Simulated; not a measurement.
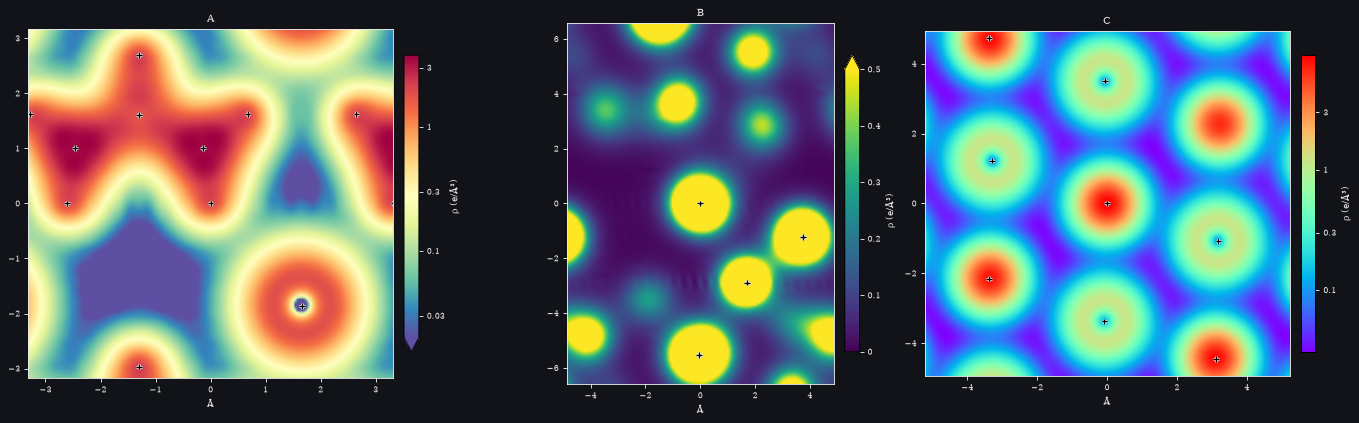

The valence charge density (pseudo) of 3 systems, each on a plane through atoms (crosses mark nuclei in the plane).

These are results of DFT PBE+D3(BJ), scalar-relativistic, plane waves, PAW, not measurements.

System 1: Tl$_{11}$Br$_{12}$ (cell charge −1, with a compensating background) (cell with a defect), the (010) plane of the calculation cell. Not relaxed (largest force component 1.1 eV/Å).

```cif
data_structure
_symmetry_space_group_name_H-M 'P 1'
_symmetry_Int_Tables_number 1
_cell_length_a 9.7470
_cell_length_b 9.7470
_cell_length_c 9.7470
_cell_angle_alpha 80.406
_cell_angle_beta 70.529
_cell_angle_gamma 60.000
_cell_volume 756.08
loop_
_atom_site_label
_atom_site_type_symbol
_atom_site_fract_x
_atom_site_fract_y
_atom_site_fract_z
_atom_site_occupancy
Tl1 Tl 0.49551 0.98858 0.49601 1
Tl2 Tl 0.57383 0.33194 0.24601 1
Tl3 Tl 0.29167 0.16667 0.12500 1
Tl4 Tl 0.41938 0.64326 0.75790 1
Tl5 Tl 0.73502 0.01198 0.75790 1
Tl6 Tl 0.84831 0.32136 0.49210 1
Tl7 Tl 0.93095 0.65608 0.24210 1
Tl8 Tl 0.65239 0.67725 0.00790 1
Tl9 Tl 0.00951 0.00139 0.00399 1
Tl10 Tl 0.08782 0.34476 0.75399 1
Tl11 Tl 0.16395 0.69007 0.49210 1
Br1 Br 0.37699 0.99669 0.87041 1
Br2 Br 0.63088 0.99669 0.12492 1
Br3 Br 0.71136 0.33323 0.87432 1
Br4 Br 0.45997 0.33323 0.62101 1
Br5 Br 0.54462 0.66325 0.37560 1
Br6 Br 0.87198 0.00010 0.37568 1
Br7 Br 0.95246 0.33664 0.12508 1
Br8 Br 0.03871 0.67008 0.87440 1
Br9 Br 0.79167 0.66667 0.62500 1
Br10 Br 0.12336 0.00010 0.62899 1
Br11 Br 0.20634 0.33664 0.37959 1
Br12 Br 0.29167 0.66667 0.12500 1
```

System 2: Ge$_{3}$Te$_{3}$As$_{8}$Se$_{12}$ (amorphous cell), the (011) plane of the calculation cell. Not relaxed (largest force component 0.4 eV/Å).

```
As Se Ge Te
1.0
     9.00146    0.16798    0.86502
     0.17803    8.94914   -0.08198
     0.93851   -0.07844    8.63270
As Se Ge Te
8 12 3 3
Cartesian
  7.0962 4.5975 1.3955
  2.5957 1.6192 3.7510
  4.5132 1.4139 7.4733
  6.5049 8.8795 1.6910
  5.3739 4.1231 3.8210
  3.8586 8.4102 4.3823
  0.4346 0.2638 0.8858
  8.0743 5.2489 7.5793
  5.5252 6.2654 2.4014
  7.0446 7.4547 7.7995
  4.2483 5.0190 5.7443
  8.5129 1.5281 9.2273
  1.0416 6.7850 5.1138
  6.2176 3.8643 8.4462
  7.5901 4.5025 4.6318
  5.6953 0.8821 4.3656
  2.6233 2.9323 8.1694
  3.3632 8.4355 6.7856
  0.2874 6.7406 1.2672
  1.3829 2.7018 5.8532
  4.9275 6.3072 8.8623
  7.9933 7.0959 4.4203
  2.0907 4.7055 4.6350
  9.0262 1.2550 4.2485
  2.0924 4.5257 1.9847
  3.6077 0.3304 1.2761
```

System 3: H$_{5}$PbCN$_{2}$Cl$_{3}$, the (100) plane of the conventional cell. Space group Pmm2; a structure from a database of computed crystals, not necessarily the ambient phase.

```cif
data_structure
_symmetry_space_group_name_H-M 'P 1'
_symmetry_Int_Tables_number 1
_cell_length_a 5.8280
_cell_length_b 5.9312
_cell_length_c 5.6568
_cell_angle_alpha 90.000
_cell_angle_beta 90.000
_cell_angle_gamma 90.000
_cell_volume 195.54
loop_
_atom_site_label
_atom_site_type_symbol
_atom_site_fract_x
_atom_site_fract_y
_atom_site_fract_z
_atom_site_occupancy
H1 H 0.50000 0.71996 0.24952 1
H2 H 0.50000 0.28004 0.24952 1
H3 H 0.50000 0.50000 0.72538 1
H4 H 0.50000 0.16679 0.53579 1
H5 H 0.50000 0.83321 0.53579 1
Pb1 Pb 0.00000 0.00000 0.94862 1
C1 C 0.50000 0.50000 0.53277 1
N1 N 0.50000 0.30370 0.42804 1
N2 N 0.50000 0.69630 0.42804 1
Cl1 Cl 0.00000 0.50000 0.96090 1
Cl2 Cl 0.00000 0.00000 0.45298 1
Cl3 Cl 0.50000 0.00000 0.92115 1
```

Q: Match each panel to its system.

A: Panel A is system 3, H$_{5}$PbCN$_{2}$Cl$_{3}$: the plane holds H, C, N and Cl. N–H (1.02 Å): ρ is about 3 e/Å³ halfway. Panel B is system 2, Ge$_{3}$Te$_{3}$As$_{8}$Se$_{12}$: the plane holds Se, Ge and Te. Panel C is system 1, Tl$_{11}$Br$_{12}$: the plane holds Tl and Br.

Wall-clock times: PBE+D3(BJ) cell relaxation (12 atoms), 37 s on 2 threads of Intel Xeon Platinum 8488C (Sapphire Rapids); PBE+D3(BJ) single point (2 runs, 23 to 26 atoms), 49 s to 2.7 min each on 2 to 4 threads of Intel Xeon 6975P-C (Granite Rapids). Launch command of the longest: `dft run input.yaml --threads 2 --pin off --max-ram 5120MiB --backend cpu --events-out ev --progress --plain --runs-dir out`. This isn't a like-for-like benchmark. The hosts were shared, and the program was a development build.
